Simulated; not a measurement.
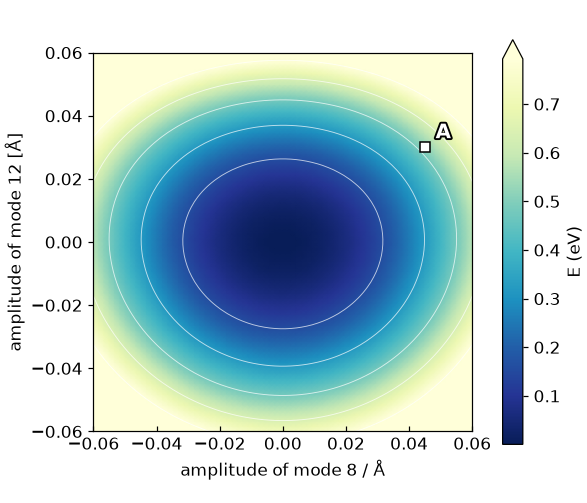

C (P6/mmm, No. 191; 4 atoms in the cell). The energy is mapped over two normal modes frozen in (zone-centre modes of the 4-atom cell of this scan, which folds in the wave vector (0, 1/2, 0) of the primitive cell). Coordinates scanned: (1) amplitude of mode 8 (1337 cm⁻¹), largest displacement; (2) amplitude of mode 12 (1586 cm⁻¹), largest displacement. Nothing is relaxed (the cell and all other modes fixed). The scan uses a 9 × 9 grid; 45 points were computed and 36 follow by symmetry. Points are written as (first, second). All energies are given in eV per cell relative to the lowest grid point. All numbers below come from DFT PBEsol+D3(BJ), scalar-relativistic, plane waves, PAW. Settings: cutoff 520 eV, k-mesh 18×12×10 in the order of the run's cell vectors, gaussian smearing 0.15 eV, no spin polarisation.

In the figure: a smooth colour map with a few white contour lines, one colour for all values above the top of the scale, the point A. Between grid points the surface is interpolated.

Which way does the force act at A, and how strong is it?

Answer. A, at (0.045 Å, 0.030 Å), is not a stationary point. The computed force is 14 eV for each Å towards smaller values of the first coordinate and 14 eV for each Å towards smaller values of the second coordinate.

PAW datasets: the set soft_1.

Timing: the run behind this (4 atoms in its input) took 11 min on 2 threads of Arm Neoverse N1. Command: `dft run input.yaml --threads 2 --pin off --max-ram 4096MiB --backend cpu --events-out ev --progress --plain --runs-dir out`. The host was shared with other jobs. The program was a development build.
